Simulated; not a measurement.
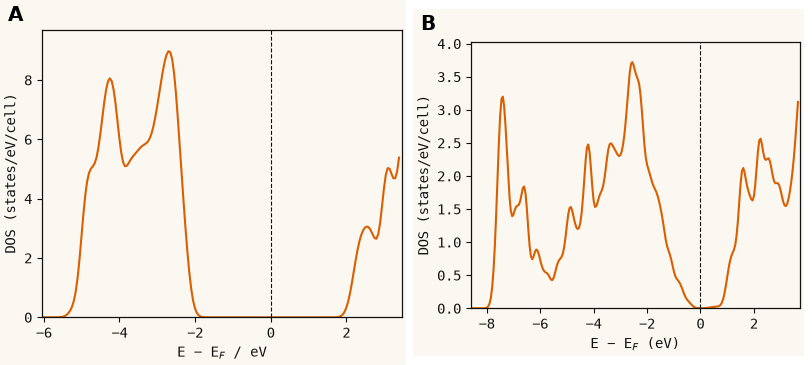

Two computed total densities of states (energies from the Fermi level, put mid-gap where there is a gap; curves built from the levels of the k mesh are broadened by Gaussians of 0.3 to 0.4 eV).

> Match each plot to its system.
1. La2O3, space group P-3m1, 5 atoms in the cell, epitaxial (xy) strain −4.0%; r2SCAN, the program
2. GaAs, space group P6_3mc, 4 atoms in the cell, wurtzite type, uniaxial (z) strain −3.0%; r2SCAN+SOC, the program

A is 1 (La2O3: gap 4.1 eV, 5 atoms in the cell); B is 2 (GaAs: gap 0.7 eV, 4 atoms in the cell).

Run times: of two timed runs behind this, the shorter needed 7.5 s of wall time and the longer 28 s, on 2 threads of AMD EPYC 7R13 (Zen 3), plus one NVIDIA H100 GPU for one of the runs. Shared hosts; development build.
